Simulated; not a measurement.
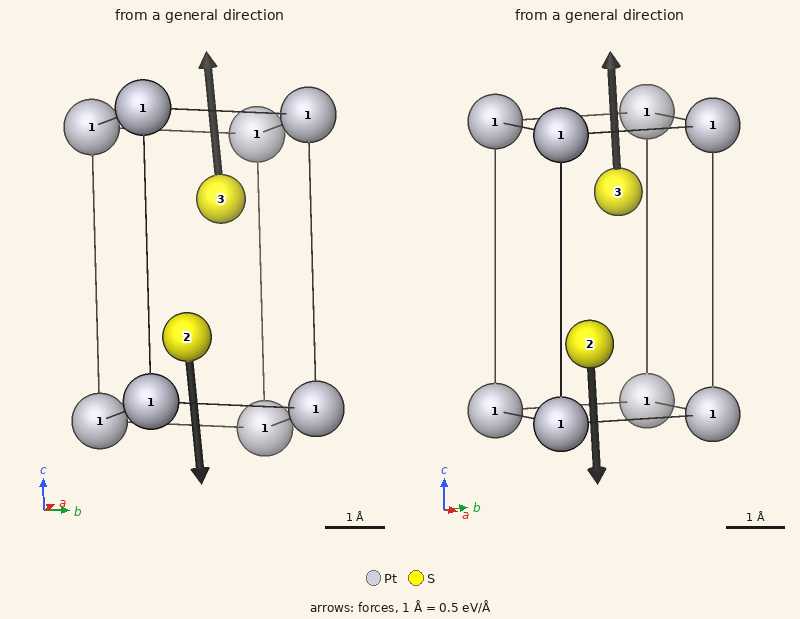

Drawn in the spheres-only manner and seen from two general directions. The edges of the cell (the run's own, in a reduced setting) are marked. The arrows are the computed forces on the atoms.

System: PtS$_{2}$. Computed with DFT PBE, scalar-relativistic, plane waves, PAW. Settings: a cutoff energy of 420 eV, k-points about 0.17 Å⁻¹ apart, Gaussian smearing of 0.05 eV, no spin polarisation.

> Are the forces small enough to call this converged?

No. The atoms still feel forces of up to about 1.1 eV/Å, far above a usual threshold of 0.01 to 0.03 eV/Å.

> Which atom is pushed hardest?

S2 and S3, about 1.1 eV/Å.

The model was built from a structure as deposited in the Crystallography Open Database. The cell was then strained or its atoms displaced on purpose. A calculation with the program used it as input.

The PBE single point behind this (3 atoms in its input) took 15 s of wall time on one thread of AMD EPYC 7R43 (Zen 3), with a peak memory of 0.59 GiB. The host was shared, so the time is rough. The program was a development build.
